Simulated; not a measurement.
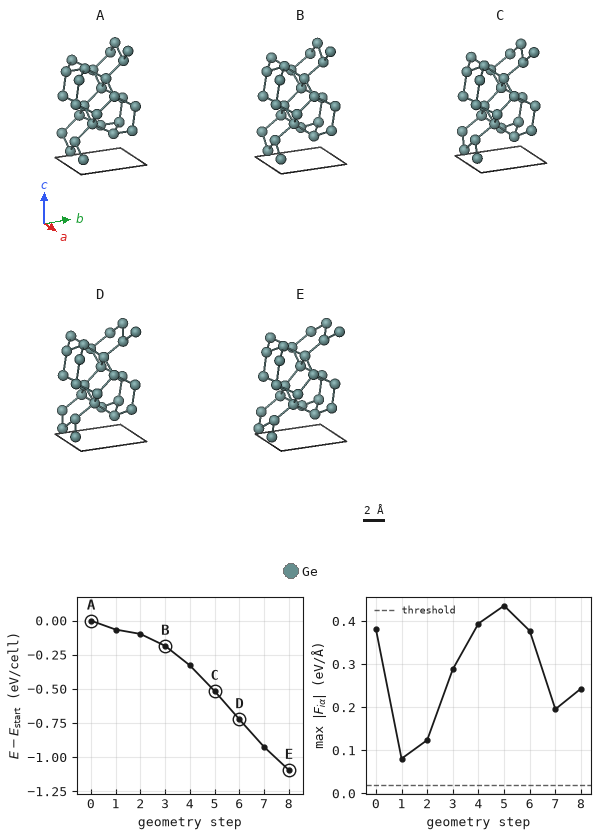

Frames of a relaxation of a slab of composition Ge (cut from the P6_3/mmc phase), marked on the history of the run. A ball-and-stick model of the 2 × 1 repeat of the cell, outlined in the plane, without the vacuum, seen slightly off an axis.

Case: (1 0 1) slab, atoms relaxed. The slab is the (1 0 1) face of Ge.

Theory: DFT PBEsol, scalar-relativistic, plane waves, PAW.

The input:
```yaml
crystal:
  lattice:
    - [3.9969678637, 0.0, 0.0]
    - [-1.9984839318, 7.4494192467, 0.0]
    - [0.0, 0.0, 25.6026356809]
  atoms:
    - { symbol: Ge, position: [0.5606496139, 0.1212992279, 0.2929385901] }
    - { symbol: Ge, position: [0.0473066254, 0.0946132507, 0.3479078813] }
    - { symbol: Ge, position: [0.3152993319, 0.6305986638, 0.3678608551] }
    - { symbol: Ge, position: [0.9006131467, 0.8012262934, 0.3927034592] }
    - { symbol: Ge, position: [0.1686058532, 0.3372117065, 0.412656433] }
    - { symbol: Ge, position: [0.6552628647, 0.3105257293, 0.4676257241] }
    - { symbol: Ge, position: [0.9232555712, 0.8465111424, 0.487578698] }
    - { symbol: Ge, position: [0.508569386, 0.017138772, 0.512421302] }
    - { symbol: Ge, position: [0.7765620925, 0.5531241851, 0.5323742759] }
    - { symbol: Ge, position: [0.263219104, 0.5264382079, 0.587343567] }
    - { symbol: Ge, position: [0.5312118105, 0.062423621, 0.6072965408] }
    - { symbol: Ge, position: [0.1165256253, 0.2330512506, 0.6321391449] }
    - { symbol: Ge, position: [0.3845183319, 0.7690366637, 0.6520921187] }
    - { symbol: Ge, position: [0.8711753433, 0.7423506865, 0.7070614099] }
basis:
  ecutwfc: 420
kpoints:
  mp_grid: { grid: [9, 5, 1] }
hamiltonian:
  xc: pbesol
scf:
  occupations: { method: gaussian, width: 0.1 }
output:
  forces: true
  eigenvalues: true
  write_density: true
  write_potential: true
  elf: true
  volumetric_format: npy
relax:
  adjacent_minimum: "off"
  f_tol: 0.02
  max_steps: 60
efield:
  axis: 3
  dipole_correction: true
  ramp_width: 0.04
```

Command:
```bash
dft run input.yaml --threads 1 --pin off --max-ram 2560MiB --backend cpu --events-out ev --progress --plain --runs-dir out
```

Describe the path.

Answer. The run was cut off at its time limit before it had confirmed the relaxation, so the last structure need not be the relaxed one. The largest moves relative to the layer's centre, 1.22 Å, are those of Ge1 and Ge14. Ge14 goes at 78° to the normal (−c side). The cell doesn't change. Some distances before and after: Ge13–Ge14 2.452 → 2.501 Å, Ge10–Ge12 2.468 → 2.513 Å, Ge5–Ge6 2.452 → 2.488 Å, Ge4–Ge7 2.452 → 2.433 Å. Bond angles that change, for instance: Ge11–Ge13–Ge14 109.8° → 85.6°, Ge10–Ge13–Ge14 109.2° → 125.4°, Ge12–Ge11–Ge13 109.8° → 100.3°. The energy falls by 1.093 eV per cell of the calculation in 8 geometry steps. Largest force component: 0.38 eV/Å at the start, 0.24 eV/Å at the end. Cost: 66 min on 1 thread of AMD EPYC 7R43 64-Core Processor (Zen 3) (shared host), peak memory 1.9 GiB. From step 0 to 3: Ge atoms move most (0.26 Å), energy −0.184 eV per cell of the calculation. From step 3 to 5: Ge atoms move most (0.39 Å), energy −0.330 eV per cell of the calculation. From step 5 to 6: Ge atoms move most (0.20 Å), energy −0.207 eV per cell of the calculation. From step 6 to 8: Ge atoms move most (0.38 Å), energy −0.371 eV per cell of the calculation.

| step | E − E(0), meV/atom | largest force component, eV/Å |
| --- | --- | --- |
| 0 | 0.00 | 0.3818 |
| 1 | -4.66 | 0.0808 |
| 2 | -6.95 | 0.1240 |
| 3 | -13.18 | 0.2886 |
| 4 | -23.38 | 0.3946 |
| 5 | -36.78 | 0.4360 |
| 6 | -51.58 | 0.3777 |
| 7 | -66.01 | 0.1957 |
| 8 | -78.07 | 0.2435 |
